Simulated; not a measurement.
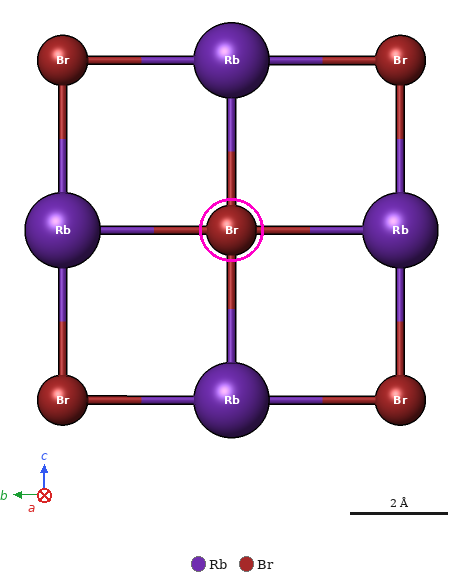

Perfect RbBr. Style: ball-and-stick. Shown: the atoms within 6.0 Å of one point, in a slice 3.4 Å thick across the line of sight, from a free direction.

Level of theory: DFT PBE, scalar-relativistic, plane waves, PAW. (plane-wave cutoff 420 eV; k-point mesh 2 × 2 × 2; occupations gaussian; smearing width 0.01 eV; mesh shifted by (0.5, 0.5, 0.5); no spin polarisation) The cell is small and the k-mesh coarse, so the numbers are rough. A uniform background neutralises the charged cell. The axes drawn are those of the host's conventional cell.

A bromine atom is replaced by selenium at the ringed place, in charge state −1. The supercell has 32 sites, and the atoms are relaxed at the host's cell.

Q: How do the neighbours respond?

A: In the host the Br atom has 6 Rb at 3.51 Å; the Se atom ends with 6 Rb at 3.34 Å. Of the host's atoms, a rubidium atom moves furthest from its site, by 0.17 Å.

The relaxed defect, seen from the same direction:

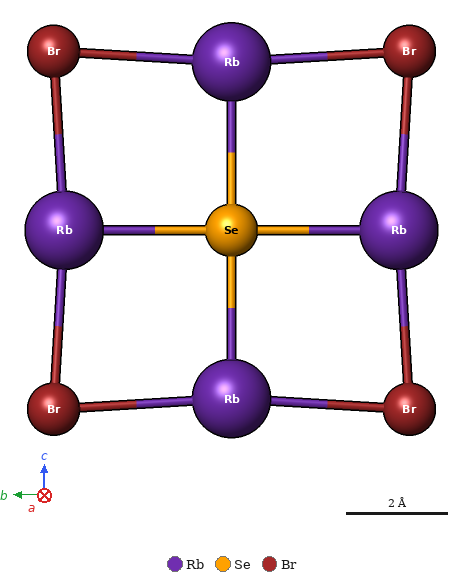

Wall times with 32 atoms in the input, where recorded: PBE single point, 10 s; PBE relaxation, 43 s. They ran on 4 threads of Arm Neoverse V2. This isn't a like-for-like benchmark. The machines were shared, so the times are rough. The program was a development build.
